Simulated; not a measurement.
# Band-structure calculation, with input and output: BaMg2Sb2 (part 2 of 2)

Continued. System: BaMg2Sb2 (P-1, 5 atoms in the cell). Method: DFT, PBE, plane waves, PAW, no spin polarisation; cutoff 420 eV, 6×6×4 k-mesh, Fermi–Dirac smearing of 0.02 eV. The structure derives from an entry of the Crystallography Open Database. The geometry comes from this level: r2SCAN (a point of a series of strains). It belongs to a series of runs on one base structure; here: shear_xy strain +1.5%.

## File rho_z.tsv, continued
```
4.505218	1.075296e-1
4.641740	1.929622e-1
4.778262	3.668363e-1
4.914784	5.926312e-1
5.051305	7.583516e-1
5.187827	7.698627e-1
5.324349	6.506333e-1
5.460871	5.290914e-1
5.597392	5.213509e-1
5.733914	6.307215e-1
5.870436	7.582084e-1
6.006958	7.960400e-1
6.143479	7.087100e-1
6.280001	5.437407e-1
6.416523	3.789286e-1
6.553045	2.613250e-1
6.689566	1.930735e-1
6.826088	1.569695e-1
6.962610	1.399481e-1
7.099132	1.381206e-1
7.235654	1.513664e-1
7.372175	1.774208e-1
7.508697	2.091650e-1
7.645219	2.367866e-1
7.781741	2.536535e-1
7.918262	2.601110e-1
8.054784	2.610631e-1
```

## File v_z.tsv
```
# z_ang	v_es[eV]	v_tot[eV]
# format = dft-planar-average/11
# xc	pbe
# density_cutoff_ev	1680
# datasets	Ba=:simpson_from_first_knot:soft	Mg=:simpson_from_first_knot:soft	Sb=:simpson_from_first_knot:soft
# lattice	4.790422678	0.036646734	0.000000000
# lattice	-2.363474337	4.130304367	0.000000000
# lattice	0.000000000	0.000000000	8.191305901
# sites	5
# site	56	0.000000000	0.000000000	0.000000000
# site	12	0.011992302	2.765969586	5.104971550
# site	12	2.414956039	1.400981515	3.086334351
# site	51	0.020821603	2.765776185	2.206815578
# site	51	2.406126738	1.401174916	5.984490323
0.000000	5.045332e-1	-8.346248e0
0.136522	6.583490e-1	-8.164834e0
0.273044	1.107391e0	-7.630010e0
0.409565	1.817487e0	-6.779913e0
0.546087	2.739927e0	-5.670762e0
0.682609	3.805697e0	-4.409109e0
0.819131	4.904608e0	-3.142609e0
0.955652	5.865395e0	-2.065036e0
1.092174	6.463969e0	-1.414383e0
1.228696	6.533470e0	-1.391591e0
1.365218	6.157863e0	-1.929609e0
1.501739	5.570530e0	-2.783111e0
1.638261	4.946640e0	-3.760236e0
1.774783	4.370403e0	-4.717025e0
1.911305	3.860527e0	-5.575673e0
2.047826	3.404934e0	-6.261368e0
2.184348	2.995156e0	-6.792718e0
2.320870	2.595912e0	-7.242918e0
2.457392	2.114742e0	-7.709865e0
2.593914	1.518246e0	-8.223500e0
2.730435	9.448998e-1	-8.608466e0
2.866957	6.631159e-1	-8.615430e0
3.003479	9.054072e-1	-8.050541e0
3.140001	1.721233e0	-6.880389e0
3.276522	2.957533e0	-5.246091e0
3.413044	4.373634e0	-3.408558e0
3.549566	5.744901e0	-1.596982e0
3.686088	6.857173e0	-8.408985e-2
3.822609	7.576632e0	9.331841e-1
3.959131	7.935169e0	1.403033e0
4.095653	8.037102e0	1.488631e0
4.232175	7.935169e0	1.403033e0
4.368696	7.576632e0	9.331841e-1
4.505218	6.857173e0	-8.408985e-2
4.641740	5.744901e0	-1.596982e0
4.778262	4.373634e0	-3.408558e0
4.914784	2.957533e0	-5.246091e0
5.051305	1.721233e0	-6.880389e0
5.187827	9.054072e-1	-8.050541e0
5.324349	6.631159e-1	-8.615430e0
5.460871	9.448998e-1	-8.608466e0
5.597392	1.518246e0	-8.223500e0
5.733914	2.114742e0	-7.709865e0
5.870436	2.595912e0	-7.242918e0
6.006958	2.995156e0	-6.792718e0
6.143479	3.404934e0	-6.261368e0
6.280001	3.860527e0	-5.575673e0
6.416523	4.370403e0	-4.717025e0
6.553045	4.946640e0	-3.760236e0
6.689566	5.570530e0	-2.783111e0
6.826088	6.157863e0	-1.929609e0
6.962610	6.533470e0	-1.391591e0
7.099132	6.463969e0	-1.414383e0
7.235654	5.865395e0	-2.065036e0
7.372175	4.904608e0	-3.142609e0
7.508697	3.805697e0	-4.409109e0
7.645219	2.739927e0	-5.670762e0
7.781741	1.817487e0	-6.779913e0
7.918262	1.107391e0	-7.630010e0
8.054784	6.583490e-1	-8.164834e0
```

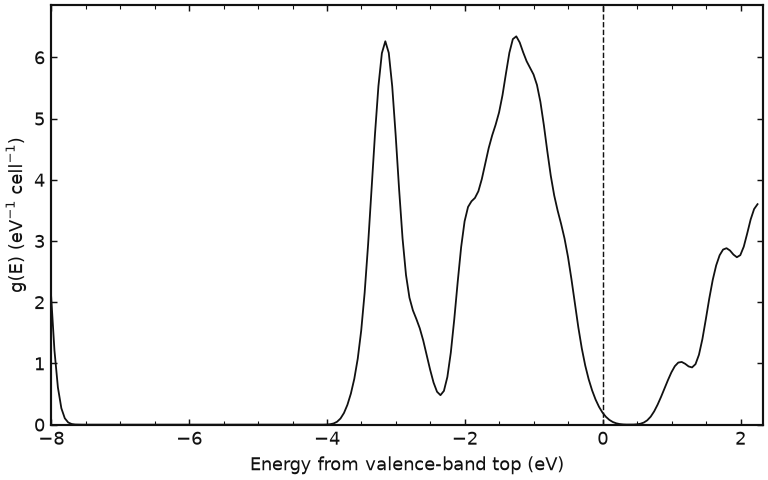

**Figure 1.** Density of states (the curve is built from the levels of the k mesh with Gaussians 0.3 eV wide, which also blur the band edges), with energies from the valence-band top. There is a gap of 0.79 eV on the k-point mesh. The curves stop near 1.9 eV above the Fermi level, where the computed bands end. Small ripples come from the finite k-point mesh.

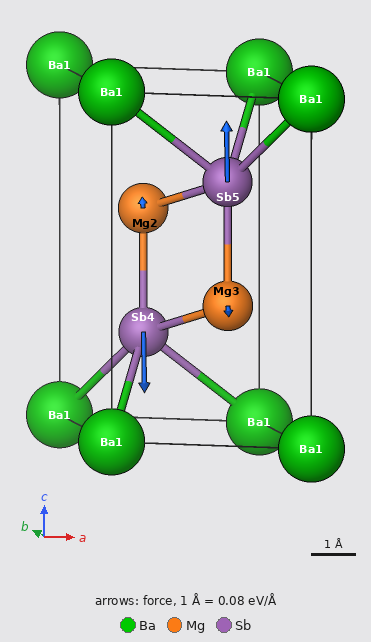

**Figure 2.** Forces on the atoms as blue arrows (ball-and-stick view of the cell of the calculation, seen slightly off an axis; atoms are numbered from 1 in the order of the input). The largest act on Sb4, Sb5 (0.12 eV/Å). The geometry is not a stationary point of this energy.

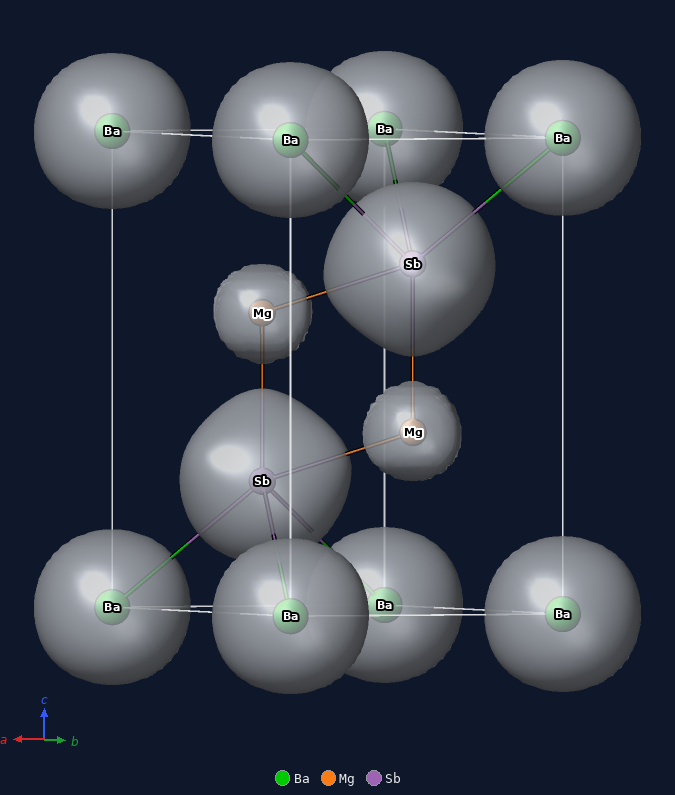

**Figure 3.** Isosurface of the valence electron density at 0.2 e/Å³ (grey), seen at an oblique angle. Sticks mark near contacts. The outline is the cell set on symmetry axes. At this value the density breaks into separate islands; it holds about 85 % of the electrons treated as valence (semicore included). It is pinched off along the Mg–Sb (2.89 Å) and Ba–Sb (3.52 Å) contacts. On the grid the lowest density along these lines, outside the cores, is 0.17 e/Å³ (Mg–Sb, 2.89 Å) and 0.12 e/Å³ (Ba–Sb, 3.52 Å). The fields are those of the smooth PAW valence density.

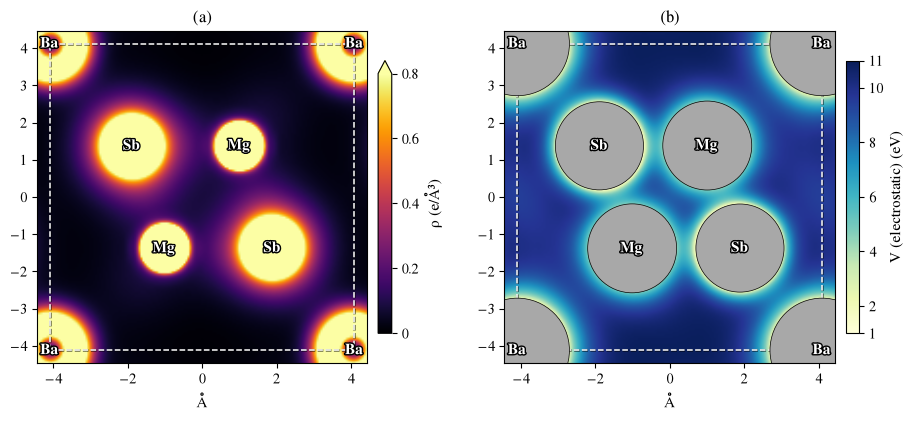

**Figure 4.** (a) valence pseudo-density; (b) electrostatic potential energy of an electron on the (110) plane of the conventional cell. Grey discs, where drawn, cover atomic cores. Atoms in the plane: Ba, Mg and Sb. Mg–Sb (2.89 Å): ρ at the midpoint is about 0.25 e/Å³. Ba–Sb (3.52 Å): ρ at the midpoint is about 0.12 e/Å³. Away from the nuclei the density in this plane falls to 0.008 e/Å³ at its lowest. Outside the cores the potential energy rises away from the atoms and is highest about 2.8 Å from the nearest atoms; outside the discs it spans about 9 eV, and its zero is arbitrary.

The run was set up as follows.

## Input file
```yaml
crystal:
  lattice:
    - [4.7904226782, 0.0366467335, 0.0]
    - [-2.363474337, 4.1303043675, 0.0]
    - [0.0, 0.0, 8.1913059011]
  atoms:
    - { symbol: Ba, position: [0.0, 0.0, 0.0] }
    - { symbol: Mg, position: [0.3314542332, 0.6667360625, 0.623218277] }
    - { symbol: Mg, position: [0.6685457668, 0.3332639375, 0.376781723] }
    - { symbol: Sb, position: [0.3332663138, 0.6666731598, 0.269409494] }
    - { symbol: Sb, position: [0.6667336862, 0.3333268402, 0.730590506] }
kpoints:
  mp_grid: { grid: [6, 6, 4] }
  band_path:
    path:
      - [0.0, 0.0, 0.0]
      - [0.5, 0.0, 0.0]
      - [0.3333333333, 0.3333333333, 0.0]
      - [0.0, 0.0, 0.5]
      - [0.5, 0.0, 0.5]
      - [0.3333333333, 0.3333333333, 0.5]
      - [0.5, 0.5, 0.0]
    npoints: 1
hamiltonian:
  xc: pbe
scf:
  occupations: { method: fermi_dirac, width: 0.02 }
  n_extra_bands: 5
output:
  forces: true
  stress: true
  eigenvalues: true
  write_density: true
  write_potential: true
  elf: true
  volumetric_format: npy
```

Launched with:
```bash
dft run input.yaml --threads 4 --pin off --max-ram 4608MiB --backend cpu --events-out ev --progress --plain --runs-dir out
```

## Key numbers

- outcome: converged
- space group (tolerance 0.01 Å): P-1 (2)
- electrons treated: 60
- free energy: −22770.0662 eV
- Fermi energy: 7.204 eV
- gap on the k-point mesh: 0.79 eV
- pressure: 0.43 GPa
- largest force (length of the vector): 0.115 eV/Å
- hardware: 4 threads of Intel Xeon (Granite Rapids), 32 GiB of memory available, shared host
- wall time: 5.7 s (CPU time 21 s)
- peak memory: 0.7 GiB

## Remarks

Spin-orbit coupling is left out, which matters for Sb.
